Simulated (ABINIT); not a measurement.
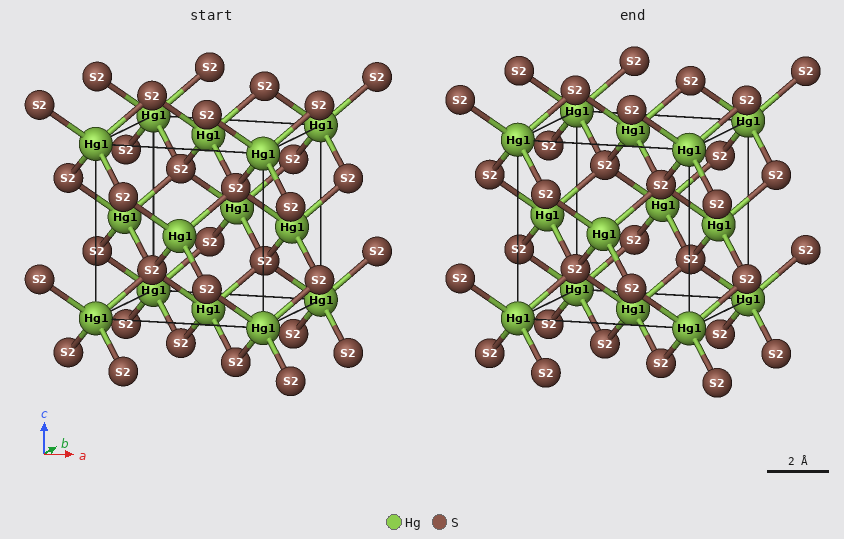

The structure of crystalline HgS (set up in F-43m) before (left) and after (right) a relaxation, at one scale.

Style: ball-and-stick. Shown: the conventional cell (4 times the calculation's cell), slightly off an axis. Lengths and directions refer to the drawn axes.

The run lets cell and atoms move.

Level of theory: Kohn-Sham DFT of a periodic cell, PBE, PseudoDojo NC SR PBE v0.4.1 standard (ABINIT).

Input file:
```
# Pseudopotentials
pp_dirpath "./"
pseudos "Hg.upf, S.upf"

# Structure
acell 3*1.0 Angstrom
rprim
     0.0000000000     2.9258500000     2.9258500000
     2.9258500000     0.0000000000     2.9258500000
     2.9258500000     2.9258500000     0.0000000000
ntypat 2
znucl 80 16
natom 2
typat 1 2
chkprim 0
chksymtnons 0
tolsym 1.0e-6
xred
            0.0            0.0            0.0
            3/4            3/4            3/4

# Plane-wave basis
ecut 29.0
ecutsm 0.5

# k points
kptopt 1
ngkpt 6 6 6
nshiftk 1
shiftk 0.0 0.0 0.0

# Exchange and correlation
ixc 11

# Bands and occupations
nband 17
occopt 3
tsmear 0.05 eV

# SCF cycle
nstep 80
tolvrs 1.0e-12

# Output
iomode 3
prteig 0
prtebands 0
prtwf 0
prtden 0

# Relaxation
ionmov 22
optcell 2
ntime 50
tolmxf 2.0e-5
dilatmx 1.08
```

Launched with:
```bash
abinit run.abi > log 2>&1
```

### What changed between the two?

No atom moves by more than 0.005 Å relative to the cell. The volume changes by +7.3 %, with a = b = c 5.852 → 5.990 Å (+2.4 %). Some distances before and after: Hg1–S2 2.534 → 2.594 Å. The space group stays F-43m (No. 216). After 4 geometry steps the energy has fallen by 44.8 meV per cell of the calculation. All forces vanish by symmetry, so only the cell relaxes. Pressure: 4.21 GPa at the start and 0.00 GPa at the end.

Time and hardware: the PBE cell relaxation behind this (2 atoms in its input) took 3.1 min of wall time on one thread of Arm Neoverse V1. The host was shared, so the time is rough.
